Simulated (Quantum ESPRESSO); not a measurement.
**Energy of InP along an even scaling of the cell**

System: InP (Fm-3m, 2 atoms in the cell).
Method: Kohn-Sham DFT of a periodic cell, PBE, SSSP 1.3 efficiency PBE, no spin polarisation (Quantum ESPRESSO 7.5).

The 7 runs differ only in the geometry, by an even scaling of the cell at fixed fractional positions. The structure derives from a Materials Project entry.

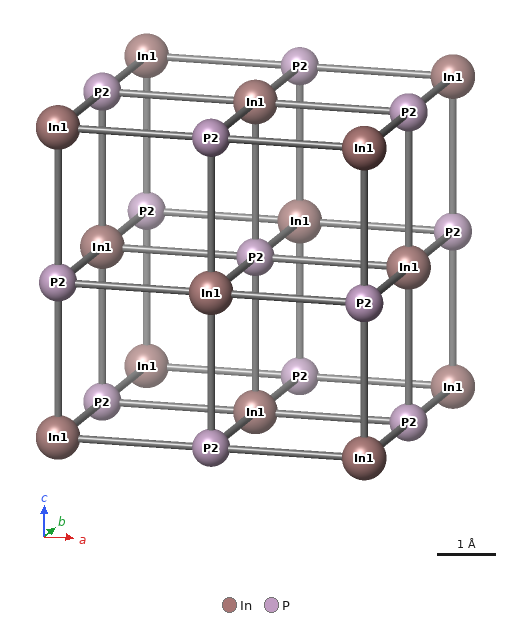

Figure 1. The structure of run 4 (ball-and-stick view of the cell 4 times as large as that of the calculation, set on its symmetry axes, seen slightly off an axis; atoms are numbered from 1 in the order of the input).

## Input file of run 4
```
&CONTROL
  calculation = 'scf'
  prefix = 'pwscf'
  outdir = './tmp'
  pseudo_dir = './pseudo'
  tprnfor = .true.
  tstress = .true.
  disk_io = 'low'
/
&SYSTEM
  ibrav = 0
  nat = 2
  ntyp = 2
  ecutwfc = 55
  ecutrho = 440
  nbnd = 15
  occupations = 'smearing'
  smearing = 'fd'
  degauss = 0.00367493
/
&ELECTRONS
  conv_thr = 4d-10
  electron_maxstep = 120
  mixing_beta = 0.5
/
ATOMIC_SPECIES
In   114.8180 In.pbe-dn-rrkjus_psl.0.2.2.UPF
P     30.9738 P.pbe-n-rrkjus_psl.1.0.0.UPF
CELL_PARAMETERS angstrom
   0.0000000000    2.7688340000    2.7688340000
   2.7688340000    0.0000000000    2.7688340000
   2.7688340000    2.7688340000    0.0000000000
ATOMIC_POSITIONS crystal
In     0.0000000000    0.0000000000    0.0000000000
P      0.5000000000    0.5000000000    0.5000000000
K_POINTS automatic
8 8 8 0 0 0
```

## File pp_density.in of run 4
```
&INPUTPP
  prefix = 'pwscf'
  outdir = './tmp'
  filplot = 'density.dat'
  plot_num = 0
/
&PLOT
  nfile = 1
  filepp(1) = 'density.dat'
  iflag = 3
  output_format = 6
  fileout = 'density.cube'
/
```

## File pp_potential.in of run 4
```
&INPUTPP
  prefix = 'pwscf'
  outdir = './tmp'
  filplot = 'potential.dat'
  plot_num = 11
/
&PLOT
  nfile = 1
  filepp(1) = 'potential.dat'
  iflag = 3
  output_format = 6
  fileout = 'potential.cube'
/
```

Command:
```bash
OMP_NUM_THREADS=1 pw.x -in pw.in > pw.out
OMP_NUM_THREADS=1 pp.x -in pp_density.in > pp_density.out
OMP_NUM_THREADS=1 pp.x -in pp_potential.in > pp_potential.out
```

Lattice vectors (Å) and fractional positions of run 4:
```
   0.000000    2.768834    2.768834
   2.768834    0.000000    2.768834
   2.768834    2.768834    0.000000
In  0.000000  0.000000  0.000000
P   0.500000  0.500000  0.500000
```

Run 6 has the same physical settings and fractional positions; its lattice vectors (Å) are:
```
   0.000000    2.805270    2.805270
   2.805270    0.000000    2.805270
   2.805270    2.805270    0.000000
```

## Results, with one run withheld

| run | volume per atom (Å³) | free energy per atom, from the lowest run given (meV) | pressure (GPa) |
| --- | --- | --- | --- |
| 1 | 19.953 | 20.44 | 5.34 |
| 2 | 20.378 | 8.83 | 3.35 |
| 3 | 20.803 | 2.20 | 1.59 |
| 4 | 21.227 | 0.00 | 0.01 |
| 5 | 21.652 | 1.73 | −1.38 |
| 6 | 22.076 | ? | ? |
| 7 | 22.501 | 15.19 | −3.67 |

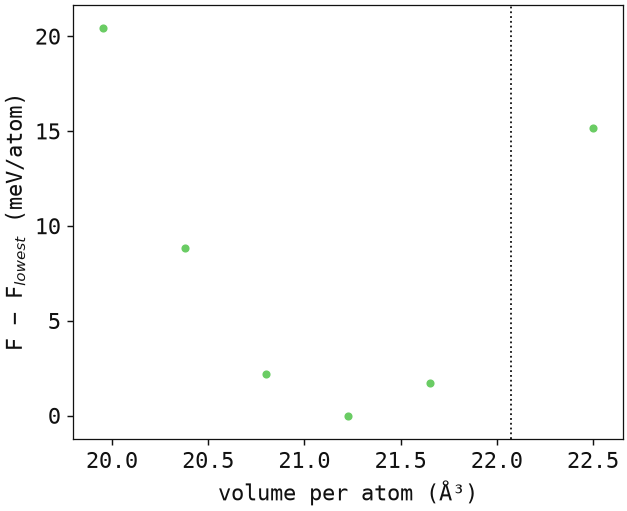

Figure 2. Free energy per atom of the runs given; the dotted line marks run 6.

Fit the runs given and predict run 6.

A cubic polynomial in V^(−2/3) (the Birch–Murnaghan form), fitted to the 6 runs given, misses them by at most 0.01 meV per atom. With x = V^(−2/3) − 0.13113 Å⁻², it reads F = 0.38011 + 990.87 x + 6.5107e+05 x² + 2.4933e+06 x³ (meV per atom). At run 6 it gives 6.91 meV per atom, and the run itself gives 6.94. The slope of the fit gives a pressure −dF/dV of −2.56 GPa there, and the run prints −2.62 GPa. The two needn't agree exactly: the fit is approximate, and the printed stress is taken on a finite basis. The fit has its minimum at 21.245 Å³ per atom, where V d²F/dV² gives 73.5 GPa: the bulk modulus at this level, since symmetry fixes the shape and the positions.

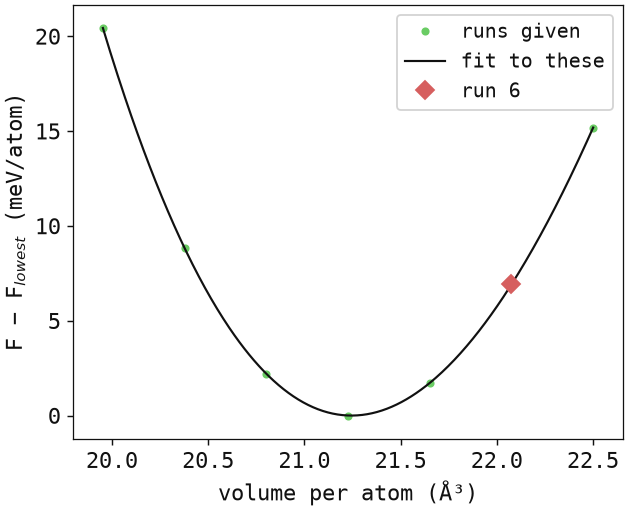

Figure 3. The fit and the withheld run.

## Some lines of the output (run 6)
```
[...]
     unit-cell volume          =     297.9550 (a.u.)^3
     number of k points=    29  Fermi-Dirac smearing, width (Ry)=  0.0037
     total energy              =    -158.86073900 Ry
     total energy              =    -158.88230207 Ry
     total energy              =    -158.88441477 Ry
     total energy              =    -158.88458064 Ry
     total energy              =    -158.88459148 Ry
     total energy              =    -158.88459162 Ry
     total energy              =    -158.88459170 Ry
     the Fermi energy is     8.5928 ev
!    total energy              =    -158.88459170 Ry
     The total energy is F=E-TS. E is the sum of the following terms:
     Computing stress (Cartesian axis) and pressure
          total   stress  (Ry/bohr**3)                   (kbar)     P=      -26.15
```

Run times: 7 timed runs behind this (PBE single point; inputs of 2 atoms) needed 33 to 43 s of wall time each (median 42 s), on one thread of Intel Xeon Platinum 8259CL (Skylake/Cascade Lake). The hosts were shared, so the times are rough.
